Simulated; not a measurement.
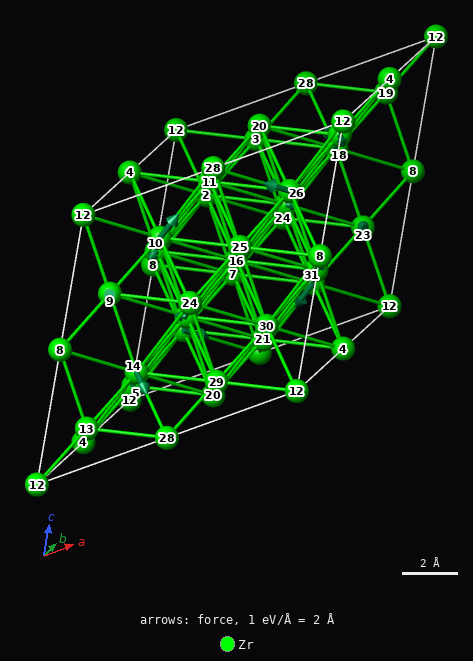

Starting geometry of a defect cell of composition Zr with the computed forces as green arrows. The picture is a ball-and-stick view of the cell of the calculation, seen slightly off an axis.

Case: Zr vacancy, atoms relaxed.

Computed with DFT PBE, scalar-relativistic, plane waves, PAW.

Input
```yaml
crystal:
  lattice:
    - [7.1491238939, 7.1491238939, 0.0]
    - [7.1491238939, 0.0, -7.1491238939]
    - [0.0, 7.1491238939, -7.1491238939]
  atoms:
    - { symbol: Zr, position: [0.125, 0.625, 0.625] }
    - { symbol: Zr, position: [0.25, 0.75, 0.75] }
    - { symbol: Zr, position: [0.375, 0.875, 0.875] }
    - { symbol: Zr, position: [0.0, 0.5, 0.0] }
    - { symbol: Zr, position: [0.125, 0.625, 0.125] }
    - { symbol: Zr, position: [0.25, 0.75, 0.25] }
    - { symbol: Zr, position: [0.375, 0.875, 0.375] }
    - { symbol: Zr, position: [0.0, 0.0, 0.5] }
    - { symbol: Zr, position: [0.125, 0.125, 0.625] }
    - { symbol: Zr, position: [0.25, 0.25, 0.75] }
    - { symbol: Zr, position: [0.375, 0.375, 0.875] }
    - { symbol: Zr, position: [0.0, 0.0, 0.0] }
    - { symbol: Zr, position: [0.125, 0.125, 0.125] }
    - { symbol: Zr, position: [0.25, 0.25, 0.25] }
    - { symbol: Zr, position: [0.375, 0.375, 0.375] }
    - { symbol: Zr, position: [0.5, 0.5, 0.5] }
    - { symbol: Zr, position: [0.625, 0.625, 0.625] }
    - { symbol: Zr, position: [0.75, 0.75, 0.75] }
    - { symbol: Zr, position: [0.875, 0.875, 0.875] }
    - { symbol: Zr, position: [0.5, 0.5, 0.0] }
    - { symbol: Zr, position: [0.625, 0.625, 0.125] }
    - { symbol: Zr, position: [0.75, 0.75, 0.25] }
    - { symbol: Zr, position: [0.875, 0.875, 0.375] }
    - { symbol: Zr, position: [0.5, 0.0, 0.5] }
    - { symbol: Zr, position: [0.625, 0.125, 0.625] }
    - { symbol: Zr, position: [0.75, 0.25, 0.75] }
    - { symbol: Zr, position: [0.875, 0.375, 0.875] }
    - { symbol: Zr, position: [0.5, 0.0, 0.0] }
    - { symbol: Zr, position: [0.625, 0.125, 0.125] }
    - { symbol: Zr, position: [0.75, 0.25, 0.25] }
    - { symbol: Zr, position: [0.875, 0.375, 0.375] }
basis:
  ecutwfc: 420
kpoints:
  mp_grid: { grid: [4, 4, 4] }
hamiltonian:
  xc: pbe
scf:
  occupations: { method: gaussian, width: 0.1 }
output:
  forces: true
  stress: true
  eigenvalues: true
  write_density: true
  write_potential: true
  elf: true
  volumetric_format: npy
relax:
  adjacent_minimum: "off"
  f_tol: 0.02
  max_steps: 50
```

Launched with:
```bash
dft run input.yaml --threads 4 --pin off --max-ram 2560MiB --backend cpu --events-out ev --progress --plain --runs-dir out
```

Is this structure relaxed? If not, where do the atoms go?

Answer. It isn't relaxed: the largest force vector, on Zr atoms, is 0.62 eV/Å. The final displacements follow the starting forces only in part (cosine between the two patterns 0.79). The largest moves, 0.29 Å, are those of Zr6, Zr10, Zr14, Zr18, Zr22 and Zr26. Zr22 goes along [−1 1 −1]. The cell stays as it was. Some distances before and after: Zr10–Zr28 3.575 → 3.289 Å, Zr11–Zr13 3.575 → 3.823 Å, Zr15–Zr30 3.096 → 3.342 Å, Zr13–Zr30 3.096 → 2.881 Å. The energy falls by 0.645 eV per cell of the calculation in 7 accepted moves (9 points after the start). The largest force component goes from 0.62 to 0.02 eV/Å. The line search rejected the trial steps at points 6, 7 of the run, counted from 0.

Run time: the PBE relaxation behind this (31 atoms in its input) needed 4.7 min on 4 threads of Intel Xeon at 2.3 GHz, with a peak memory of 1.9 GiB. The host was shared with other jobs. The program was a development build.
